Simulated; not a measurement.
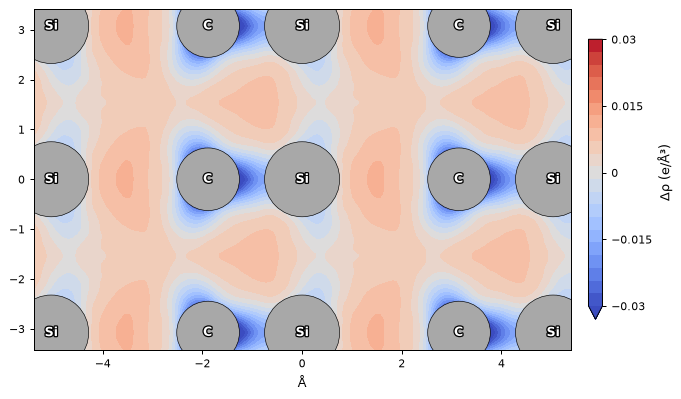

SiC. Difference of the valence pseudo-densities of two functionals at the same geometry, on the (11̄0) plane of the calculation cell: PBEsol less BLYP.

Both computed with an electronic-structure code (plane waves, PAW), on the same k-point mesh. Grey discs cover the atomic cores.

Q: What does the difference map show?

A: Against BLYP, PBEsol gives less density around C (−0.009 e/Å³ on average at 0.8 Å from the nucleus), more density in the space between the atoms (+0.007 e/Å³ on average) and a change of −0.021 e/Å³ at the midpoint of Si–C.

Cost: of two timed runs behind this (inputs of 8 atoms), the shorter took 4.3 s of wall time and the longer 4.6 s, on 2 threads of Arm Neoverse V1. The hosts were shared, and the program was a development build.
